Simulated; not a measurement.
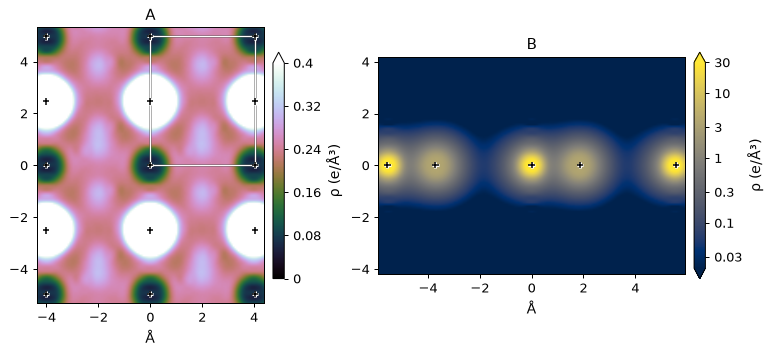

The valence electron density of 2 systems, each on a plane through atoms (crosses mark nuclei in the plane).

These are results of DFT PBE, scalar-relativistic, plane waves, PAW, not measurements.

System 1: GaN (slab), the (110) plane of the calculation cell, a cut from vacuum to vacuum. 

```xyz
2
Lattice="3.2122 0.0000 0.0000 -1.6061 2.7818 0.0000 0.0000 0.0000 23.8000" Properties=species:S:1:pos:R:3 pbc="T T T"
Ga    0.0000    1.8546    9.0000
N     1.6061    0.9273    9.0000
```

System 2: AlNi₂, the (010) plane of the conventional cell. Space group P-3m1; a structure from a database of computed crystals, not necessarily the ambient phase; computed without spin polarisation.

Match each panel to its system.

Panel A is system 2, AlNi₂: the plane holds Al and Ni. Al–Ni (2.47 Å): the density is about 0.3 e/Å³ at the midpoint. Panel B is system 1, GaN: the plane holds Ga and N. Ga–N (1.85 Å): ρ is about 0.89 e/Å³ halfway.

Cost: of two timed runs behind this (PBE cell relaxation; inputs of 2 to 6 atoms), the shorter took 7.3 s of wall time and the longer 2.1 min, on 1 to 4 threads of AMD EPYC 7R43 (Zen 3) or Intel Xeon 6975P-C (Granite Rapids). The hosts were shared, so the times are rough. The program was a development build.
